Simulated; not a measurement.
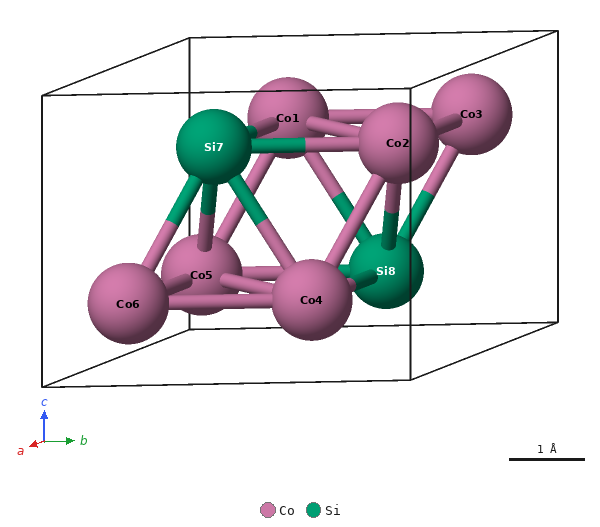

The input geometry (ball-and-stick view of the cell of the calculation, seen slightly off an axis; atoms are numbered from 1 in the order of the input). An atom can appear more than once, as a periodic image.

## Geometry relaxation, with input and output: Co3Si (part 1 of 2)

The run: geometry relaxation of Co3Si (P6₃/mmc, 8 atoms in the cell). Method and program: DFT PBE, scalar-relativistic, plane waves, PAW.

The structure derives from a Materials Project entry. The run did not end well. It belongs to a series of runs on one base structure; here: relaxed ecut: 350 eV. Figures and captions count atoms from 1; the log counts them from 0 in places.

What the program printed:
```
Warning: basis.ecutwfc = 350 eV is below the records' recommended 420 eV, and the density's cutoff is lower with it unless basis.ecutrho_ratio is high enough to keep the records' density cutoff: compare with a run at a higher cutoff
Engine: dft, x86_64-unknown-linux-gnu
Pseudopotentials: kind: paw
Pseudopotential: Co, paw, valence charge 17, recommended cutoff 420 eV (normal), Co.paw
Pseudopotential: Si, paw, valence charge 4, recommended cutoff 420 eV (normal), Si.paw
Functional definition: PBE
  parameter kappa = 0.804
  parameter beta = 0.06672455060314922
  exchange = pbe_x(kappa = kappa, mu = beta*pi^2/3)
  correlation = pbe_c(beta = beta)
Crystal: 8 atoms, lattice volume = 85.206 Å³
Basis set: ecut = 350 eV, 1267 PW (Γ), exchange–correlation on 64×64×50 points (8 copies of the dense FFT grid, shifted against one another)
Bands: 71, of which v1, the nominal top of the filled ones, is band 55 counted from 1 (54 counted from 0)
Symmetry: 24 space group operations
Space group: P63/mmc (ITA 194), of the structure as read, at distance tolerance 4.4e-5 Å
Magnetic group: BNS 194.263 (UNI 1493), of the structure as read, at distance tolerance 4.4e-5 Å
k-points: 114 of 1440
Non-local potential: Co, projectors of the file, l = 0: 3, l = 1: 2, l = 2: 3, l = 3: 1
Non-local potential: Si, projectors of the file, l = 0: 2, l = 1: 2, l = 2: 2
PAW form: soft (Blöchl's): semilocal exchange-correlation on the pseudo side does not see the compensation charge
PAW one-centre angular grid: Co, 590 points (default); XC on 64 Gauss nodes
PAW one-centre angular grid: Si, 110 points (default); XC on 64 Gauss nodes
Initial density: superposition of atomic densities (chi_scale 0.1, normalization cell)
Starting moments: Σ|m| = 6.72 μB on 6 of 8 sites
Initial wavefunctions: pseudopotential atomic-orbital guess
Functional: x = pbe(κ = 0.804, μ = 0.2195149727645171), c = pbe(β = 0.06672455060314922)
SCF iter   1: F=—  HF=-32025.723131 eV  |F-HF|=—  |Δ(HF+E_count)|=         —  Δρ=7.02e-2 (↑3.84e-2 ↓7.02e-2)  dr2=5.61e0  dr2_m=2.40e-1  M=6.357 μB ∫|m|=6.817 μB  β_m=0.30  ethr=3.10e-3  ⟨swp⟩=5.3  Hψ=52945  notcnv=0  defer=78
Mixer restart at iter 1: flushing history
preconditioner: auto → Kerker (q_TF=auto, 2.847 Å⁻¹)  [metal: Δε(μ)=0.002 eV  Ē_g=7.137 eV  σ=0.100 eV  W_gap=0.01  n_scr=26 (ndim 8)  ℏωp=31.7 eV  f_vac=0.000  D(μ)=11.57/eV (n_scr^D=150)]
spin=Collinear: Kerker preconditioning applied to the charge; magnetization (m = ρ↑ − ρ↓) channel mixes plain (no charge-response kernel on spin).
SCF iter   2: F=—  HF=-32024.136211 eV  |F-HF|=—  |Δ(HF+E_count)|=    1.59e0  Δρ=2.10e-2 (↑1.95e-2 ↓2.10e-2)  dr2=5.07e-1  dr2_m=2.15e-1  M=6.419 μB ∫|m|=6.961 μB  β_m=0.32  ethr=3.10e-3  ⟨swp⟩=2.0  Hψ=25356  notcnv=0  defer=1648
SCF iter   3: F=—  HF=-32026.450612 eV  |F-HF|=—  |Δ(HF+E_count)|=    2.31e0  Δρ=2.25e-2 (↑2.25e-2 ↓1.05e-2)  dr2=6.90e-1  dr2_m=1.05e-1  M=6.348 μB ∫|m|=6.968 μB  β_m=0.66  ethr=4.61e-4  ⟨swp⟩=2.0  Hψ=17686  notcnv=0  defer=1648
SCF iter   4: F=—  HF=-32030.278637 eV  |F-HF|=—  |Δ(HF+E_count)|=    3.83e0  Δρ=1.48e-2 (↑1.32e-2 ↓1.48e-2)  dr2=7.45e-1  dr2_m=2.68e-3  M=6.042 μB ∫|m|=6.850 μB  β_m=0.83  ethr=4.61e-4  ⟨swp⟩=2.0  Hψ=25263  notcnv=0  defer=1648
SCF iter   5: F=—  HF=-32030.347052 eV  |F-HF|=—  |Δ(HF+E_count)|=   6.84e-2  Δρ=5.57e-3 (↑5.57e-3 ↓2.85e-3)  dr2=2.78e-2  dr2_m=1.94e-3  M=5.831 μB ∫|m|=6.654 μB  β_m=0.91  ethr=4.61e-4  ⟨swp⟩=2.1  Hψ=26537  notcnv=0  defer=1659
SCF iter   6: F=—  HF=-32030.342117 eV  |F-HF|=—  |Δ(HF+E_count)|=         —  Δρ=3.78e-3 (↑3.78e-3 ↓1.27e-3)  dr2=3.31e-3  dr2_m=4.69e-3  M=5.726 μB ∫|m|=6.540 μB  β_m=0.91  ethr=2.52e-5  ⟨swp⟩=2.3  Hψ=21874  notcnv=0  defer=1659
Mixer restart at iter 6: flushing history
SCF iter   7: F=—  HF=-32030.343071 eV  |F-HF|=—  |Δ(HF+E_count)|=   9.54e-4  Δρ=2.39e-3 (↑1.49e-3 ↓2.39e-3)  dr2=6.33e-3  dr2_m=1.76e-4  M=5.719 μB ∫|m|=6.525 μB  β_m=0.83  ethr=3.00e-6  ⟨swp⟩=2.0  Hψ=29516  notcnv=0  defer=1659
SCF iter   8: F=—  HF=-32030.341814 eV  |F-HF|=—  |Δ(HF+E_count)|=   1.26e-3  Δρ=1.66e-3 (↑1.66e-3 ↓4.05e-4)  dr2=1.68e-3  dr2_m=3.52e-4  M=5.705 μB ∫|m|=6.508 μB  β_m=0.76  ethr=3.00e-6  ⟨swp⟩=2.0  Hψ=29081  notcnv=0  defer=1659
SCF iter   9: F=—  HF=-32030.341344 eV  |F-HF|=—  |Δ(HF+E_count)|=   4.70e-4  Δρ=7.61e-4 (↑7.61e-4 ↓1.29e-4)  dr2=2.58e-4  dr2_m=1.03e-4  M=5.702 μB ∫|m|=6.503 μB  β_m=0.88  ethr=1.52e-6  ⟨swp⟩=2.1  Hψ=21736  notcnv=0  defer=1659
SCF iter  10: F=—  HF=-32030.341271 eV  |F-HF|=—  |Δ(HF+E_count)|=   7.31e-5  Δρ=2.19e-4 (↑2.19e-4 ↓4.83e-5)  dr2=2.74e-5  dr2_m=6.61e-6  M=5.699 μB ∫|m|=6.499 μB  β_m=0.94  ethr=2.35e-7  ⟨swp⟩=2.1  Hψ=24569  notcnv=0  defer=1659
SCF iter  11: F=—  HF=-32030.341250 eV  |F-HF|=—  |Δ(HF+E_count)|=   2.11e-5  Δρ=3.82e-5 (↑3.82e-5 ↓5.56e-6)  dr2=6.67e-7  dr2_m=2.76e-7  M=5.699 μB ∫|m|=6.498 μB  β_m=0.97  ethr=2.49e-8  ⟨swp⟩=2.1  Hψ=22202  notcnv=0  defer=1659
SCF iter  12: F=—  HF=-32030.341250 eV  |F-HF|=—  |Δ(HF+E_count)|=   1.44e-7  Δρ=1.62e-6 (↑1.04e-6 ↓1.62e-6)  dr2=1.24e-9  dr2_m=7.85e-10  M=5.698 μB ∫|m|=6.497 μB  β_m=0.98  ethr=6.06e-10  ⟨swp⟩=2.1  Hψ=27964  notcnv=0  defer=1659
SCF iter  13: F=-32030.341250 eV  HF=-32030.341250 eV  |F-HF|=2.18e-10  |Δ(HF+E_count)|=  6.73e-10  Δρ=7.35e-7 (↑2.59e-7 ↓7.35e-7)  dr2=2.67e-10  dr2_m=5.63e-11  M=5.698 μB ∫|m|=6.497 μB  ethr=1.13e-12  ⟨swp⟩=6.6  Hψ=64350  notcnv=0
SCF 1 converged in 13 iterations: F = -32030.341250 eV  dr2 = 2.67e-10
  greatest PAW one-centre occupation: 1.001 electrons in one spin orbital (limit 2), on the Co atom at site 5 (counted from 0), in its partial waves of l = 1
relax step   1: F+E_penalty+E_count = -32030.34124972 eV  Δ(F+E_penalty+E_count) = +0.000e0 eV  max|allowed force component| = 1.364e-1 eV/Å  Δτ_max = 0.0000 Å  P = +0.731 GPa  Ω = 85.206 Å³  (13 SCF iters, dr2 threshold 1.00e-7 eV, accepted)
Crystal: 8 atoms, lattice volume = 85.355 Å³
Initial density: handed on by an earlier stage of this run
Starting moments: Σ|m| = 6.72 μB on 6 of 8 sites; this step starts from the density that it was given
Initial wavefunctions: those handed on with the density
iter 1 solved again at ethr=7.27e-7 eV; its pass at ethr=3.10e-3 eV (dr2=8.00e-4 eV) is discarded
SCF iter   1: F=—  HF=-32030.337506 eV  |F-HF|=—  |Δ(HF+E_count)|=         —  Δρ=1.03e-3 (↑1.03e-3 ↓5.69e-4)  dr2=7.84e-4  dr2_m=4.18e-4  M=5.729 μB ∫|m|=6.529 μB  β_m=0.65  ethr=7.27e-7  ⟨swp⟩=2.0  Hψ=62580  notcnv=0
preconditioner: auto → none  [metal: Δε(μ)=0.001 eV  Ē_g=7.322 eV  σ=0.100 eV  W_gap=0.01  n_scr=8 (ndim 8)  ℏωp=31.6 eV  f_vac=0.000  D(μ)=13.46/eV (n_scr^D=216)]
SCF iter   2: F=—  HF=-32030.337399 eV  |F-HF|=—  |Δ(HF+E_count)|=   1.07e-4  Δρ=6.80e-4 (↑2.38e-4 ↓6.80e-4)  dr2=5.62e-4  dr2_m=6.42e-5  M=5.729 μB ∫|m|=6.531 μB  β_m=0.41  ethr=7.12e-7  ⟨swp⟩=2.1  Hψ=25223  notcnv=0
SCF iter   3: F=—  HF=-32030.337290 eV  |F-HF|=—  |Δ(HF+E_count)|=   1.09e-4  Δρ=4.44e-4 (↑4.44e-4 ↓3.64e-4)  dr2=8.51e-6  dr2_m=1.24e-4  M=5.735 μB ∫|m|=6.537 μB  β_m=0.61  ethr=5.11e-7  ⟨swp⟩=2.0  Hψ=22865  notcnv=0
SCF iter   4: F=—  HF=-32030.337372 eV  |F-HF|=—  |Δ(HF+E_count)|=   8.20e-5  Δρ=3.26e-4 (↑2.58e-4 ↓3.26e-4)  dr2=2.32e-4  dr2_m=1.14e-6  M=5.740 μB ∫|m|=6.542 μB  β_m=0.68  ethr=7.74e-9  ⟨swp⟩=2.5  Hψ=30985  notcnv=0
SCF iter   5: F=—  HF=-32030.337341 eV  |F-HF|=—  |Δ(HF+E_count)|=   3.07e-5  Δρ=5.79e-5 (↑3.20e-5 ↓5.79e-5)  dr2=4.00e-6  dr2_m=2.87e-7  M=5.745 μB ∫|m|=6.548 μB  β_m=0.72  ethr=7.74e-9  ⟨swp⟩=3.0  Hψ=33889  notcnv=0
SCF iter   6: F=—  HF=-32030.337342 eV  |F-HF|=—  |Δ(HF+E_count)|=   6.15e-7  Δρ=1.89e-5 (↑7.01e-6 ↓1.89e-5)  dr2=2.29e-7  dr2_m=1.02e-7  M=5.746 μB ∫|m|=6.550 μB  β_m=0.74  ethr=3.64e-9  ⟨swp⟩=2.0  Hψ=22510  notcnv=0
SCF iter   7: F=-32030.337342 eV  HF=-32030.337342 eV  |F-HF|=7.24e-8  |Δ(HF+E_count)|=   3.59e-7  Δρ=1.07e-5 (↑2.09e-6 ↓1.07e-5)  dr2=8.92e-8  dr2_m=2.21e-8  M=5.747 μB ∫|m|=6.550 μB  ethr=2.08e-10  ⟨swp⟩=1.7  Hψ=45982  notcnv=0
SCF 2 converged in 7 iterations: F = -32030.337342 eV  dr2 = 8.92e-8
relax step   2: F+E_penalty+E_count = -32030.33734192 eV  Δ(F+E_penalty+E_count) = +3.908e-3 eV  max|allowed force component| = 7.692e-2 eV/Å  Δτ_max = 0.0027 Å  P = +0.250 GPa  Ω = 85.355 Å³  energy of the carried Pulay correction = -6.270e-3 eV  (7 SCF iters, dr2 threshold 8.00e-7 eV, accepted)
Crystal: 8 atoms, lattice volume = 85.451 Å³
Basis set: ecut = 350 eV, 1279 PW (Γ), exchange–correlation on 64×64×50 points (8 copies of the dense FFT grid, shifted against one another)
iter 1 solved again at ethr=9.63e-7 eV; its pass at ethr=3.10e-3 eV (dr2=1.06e-3 eV) is discarded
SCF iter   1: F=—  HF=-32030.334500 eV  |F-HF|=—  |Δ(HF+E_count)|=         —  Δρ=9.57e-4 (↑9.57e-4 ↓7.04e-4)  dr2=9.95e-4  dr2_m=4.45e-4  M=5.777 μB ∫|m|=6.581 μB  β_m=0.65  ethr=9.63e-7  ⟨swp⟩=2.6  Hψ=60734  notcnv=0
preconditioner: auto → none  [metal: Δε(μ)=0.001 eV  Ē_g=7.314 eV  σ=0.100 eV  W_gap=0.01  n_scr=8 (ndim 8)  ℏωp=31.6 eV  f_vac=0.000  D(μ)=13.37/eV (n_scr^D=216)]
SCF iter   2: F=—  HF=-32030.334389 eV  |F-HF|=—  |Δ(HF+E_count)|=   1.11e-4  Δρ=6.08e-4 (↑2.68e-4 ↓6.08e-4)  dr2=6.34e-4  dr2_m=9.60e-5  M=5.780 μB ∫|m|=6.585 μB  β_m=0.41  ethr=9.04e-7  ⟨swp⟩=2.0  Hψ=23381  notcnv=0
SCF iter   3: F=—  HF=-32030.334215 eV  |F-HF|=—  |Δ(HF+E_count)|=   1.74e-4  Δρ=4.09e-4 (↑4.09e-4 ↓4.01e-4)  dr2=5.88e-6  dr2_m=1.24e-4  M=5.784 μB ∫|m|=6.589 μB  β_m=0.61  ethr=5.76e-7  ⟨swp⟩=2.0  Hψ=22964  notcnv=0
SCF iter   4: F=—  HF=-32030.334248 eV  |F-HF|=—  |Δ(HF+E_count)|=   3.30e-5  Δρ=1.91e-4 (↑1.25e-4 ↓1.91e-4)  dr2=4.87e-5  dr2_m=9.90e-7  M=5.789 μB ∫|m|=6.596 μB  β_m=0.58  ethr=5.35e-9  ⟨swp⟩=2.0  Hψ=29027  notcnv=0
SCF iter   5: F=—  HF=-32030.334245 eV  |F-HF|=—  |Δ(HF+E_count)|=   2.78e-6  Δρ=7.85e-5 (↑7.85e-5 ↓3.91e-5)  dr2=5.27e-6  dr2_m=8.37e-7  M=5.793 μB ∫|m|=6.600 μB  β_m=0.52  ethr=5.35e-9  ⟨swp⟩=2.2  Hψ=29151  notcnv=0
SCF iter   6: F=—  HF=-32030.334243 eV  |F-HF|=—  |Δ(HF+E_count)|=   1.70e-6  Δρ=2.67e-5 (↑2.67e-5 ↓1.84e-5)  dr2=1.05e-7  dr2_m=3.47e-7  M=5.793 μB ∫|m|=6.600 μB  β_m=0.66  ethr=4.79e-9  ⟨swp⟩=2.0  Hψ=21526  notcnv=0
SCF iter   7: F=-32030.334244 eV  HF=-32030.334244 eV  |F-HF|=2.60e-7  |Δ(HF+E_count)|=   7.12e-7  Δρ=1.98e-5 (↑4.45e-6 ↓1.98e-5)  dr2=3.42e-7  dr2_m=6.22e-8  M=5.794 μB ∫|m|=6.601 μB  ethr=9.58e-11  ⟨swp⟩=1.8  Hψ=46820  notcnv=0
SCF 3 converged in 7 iterations: F = -32030.334244 eV  dr2 = 3.42e-7
relax step   3: F+E_penalty+E_count = -32030.33424388 eV  Δ(F+E_penalty+E_count) = +3.098e-3 eV  max|allowed force component| = 1.992e-3 eV/Å  Δτ_max = 0.0034 Å  P = -0.030 GPa  Ω = 85.451 Å³  energy of the carried Pulay correction = -1.032e-2 eV  (7 SCF iters, dr2 threshold 6.82e-7 eV, accepted)
Initial wavefunctions: pseudopotential atomic-orbital guess (no wavefunctions were taken with the density)
iter 1 solved again at ethr=1.20e-7 eV; its pass at ethr=3.10e-3 eV (dr2=1.32e-4 eV) is discarded
SCF iter   1: F=—  HF=-32030.344394 eV  |F-HF|=—  |Δ(HF+E_count)|=         —  Δρ=3.92e-4 (↑3.92e-4 ↓3.89e-4)  dr2=1.69e-5  dr2_m=2.37e-6  M=5.796 μB ∫|m|=6.603 μB  β_m=0.65  ethr=1.20e-7  ⟨swp⟩=3.1  Hψ=94041  notcnv=0
preconditioner: auto → none  [metal: Δε(μ)=0.000 eV  Ē_g=7.311 eV  σ=0.100 eV  W_gap=0.00  n_scr=8 (ndim 8)  ℏωp=31.6 eV  f_vac=0.000  D(μ)=13.32/eV (n_scr^D=216)]
SCF iter   2: F=—  HF=-32030.345037 eV  |F-HF|=—  |Δ(HF+E_count)|=   6.43e-4  Δρ=1.47e-4 (↑1.40e-4 ↓1.47e-4)  dr2=5.86e-6  dr2_m=2.01e-7  M=5.795 μB ∫|m|=6.603 μB  β_m=0.63  ethr=1.53e-8  ⟨swp⟩=2.4  Hψ=26432  notcnv=0
SCF iter   3: F=—  HF=-32030.345127 eV  |F-HF|=—  |Δ(HF+E_count)|=   8.99e-5  Δρ=8.62e-5 (↑8.62e-5 ↓4.73e-5)  dr2=7.97e-6  dr2_m=3.29e-7  M=5.796 μB ∫|m|=6.603 μB  β_m=0.47  ethr=5.33e-9  ⟨swp⟩=2.0  Hψ=28889  notcnv=0
SCF iter   4: F=—  HF=-32030.345126 eV  |F-HF|=—  |Δ(HF+E_count)|=   1.21e-6  Δρ=1.03e-5 (↑1.03e-5 ↓1.03e-5)  dr2=4.74e-8  dr2_m=1.66e-8  M=5.796 μB ∫|m|=6.603 μB  β_m=0.56  ethr=5.33e-9  ⟨swp⟩=2.6  Hψ=28888  notcnv=0
SCF iter   5: F=—  HF=-32030.345126 eV  |F-HF|=—  |Δ(HF+E_count)|=   5.29e-7  Δρ=4.52e-6 (↑4.52e-6 ↓4.25e-6)  dr2=5.62e-8  dr2_m=4.60e-10  M=5.796 μB ∫|m|=6.603 μB  β_m=0.50  ethr=4.31e-11  ⟨swp⟩=2.1  Hψ=25217  notcnv=0
SCF iter   6: F=—  HF=-32030.345127 eV  |F-HF|=—  |Δ(HF+E_count)|=   8.40e-8  Δρ=3.46e-6 (↑1.85e-6 ↓3.46e-6)  dr2=7.01e-9  dr2_m=2.45e-9  M=5.795 μB ∫|m|=6.603 μB  β_m=0.75  ethr=4.31e-11  ⟨swp⟩=2.0  Hψ=23005  notcnv=0
SCF iter   7: F=—  HF=-32030.345127 eV  |F-HF|=—  |Δ(HF+E_count)|=   4.04e-8  Δρ=3.33e-6 (↑1.39e-6 ↓3.33e-6)  dr2=5.01e-9  dr2_m=3.42e-9  M=5.795 μB ∫|m|=6.603 μB  β_m=0.88  ethr=6.38e-12  ⟨swp⟩=2.0  Hψ=23023  notcnv=0
SCF iter   8: F=—  HF=-32030.345127 eV  |F-HF|=—  |Δ(HF+E_count)|=   3.32e-8  Δρ=7.92e-7 (↑7.92e-7 ↓7.52e-7)  dr2=1.17e-9  dr2_m=2.13e-11  M=5.795 μB ∫|m|=6.603 μB  β_m=0.83  ethr=4.55e-12  ⟨swp⟩=2.5  Hψ=30660  notcnv=0
SCF iter   9: F=—  HF=-32030.345127 eV  |F-HF|=—  |Δ(HF+E_count)|=   1.67e-9  Δρ=1.66e-7 (↑1.66e-7 ↓1.53e-7)  dr2=5.27e-11  dr2_m=1.30e-12  M=5.795 μB ∫|m|=6.603 μB  β_m=0.89  ethr=1.06e-12  ⟨swp⟩=2.3  Hψ=26529  notcnv=0
SCF iter  10: F=-32030.345127 eV  HF=-32030.345127 eV  |F-HF|=0.00e0  |Δ(HF+E_count)|=  6.55e-11  Δρ=7.26e-8 (↑5.26e-8 ↓7.26e-8)  dr2=9.31e-12  dr2_m=2.41e-13  M=5.795 μB ∫|m|=6.603 μB  ethr=1.00e-12  ⟨swp⟩=3.0  Hψ=49176  notcnv=0
SCF 4 converged in 10 iterations: F = -32030.345127 eV  dr2 = 9.31e-12
relax step   4: F+E_penalty+E_count = -32030.34512659 eV  Δ(F+E_penalty+E_count) = -1.088e-2 eV  max|allowed force component| = 2.070e-3 eV/Å  Δτ_max = 0.0000 Å  P = +0.187 GPa  Ω = 85.451 Å³  stress off target by 2.09e-1 GPa  SCF on the basis re-selected at this cell (its energy is not comparable with the rows above)  (10 SCF iters)
basis re-selected at this cell: Δ(F+E_penalty+E_count) = -1.088e-2 eV, ΔP = +0.217 GPa vs the last step (what re-selecting the basis moved, of the pressure what is left beyond the Pulay correction that the steps carried, after the strain that the cell walked since its last selection, with what the two solves' SCF thresholds leave and, on support functions, any second-order correction that the steps lacked; it is no measure of the basis error at this ecutwfc). This SCF's stress stands 2.09e-1 GPa from its target on what of the cell is left free (relax.cell.stress_tol is 5.00e-2 GPa) and its largest allowed force component is 2.07e-3 eV/Å (relax.f_tol is 1.00e-2 eV/Å): not within both, so this SCF does not close the relaxation
Crystal: 8 atoms, lattice volume = 85.499 Å³
iter 1 solved again at ethr=1.68e-8 eV; its pass at ethr=3.10e-3 eV (dr2=1.85e-5 eV) is discarded
```

Cost: the PBE cell relaxation behind this (8 atoms in its input) was stopped at its time limit after 4.7 min of wall time on 2 threads of Intel Xeon at 2.7 GHz, with a peak memory of 1 GiB. Command: `dft run input.yaml --threads 2 --pin off --max-ram 5120MiB --backend cpu --events-out ev --progress --plain --runs-dir out`. The host was shared, and the program was a development build.
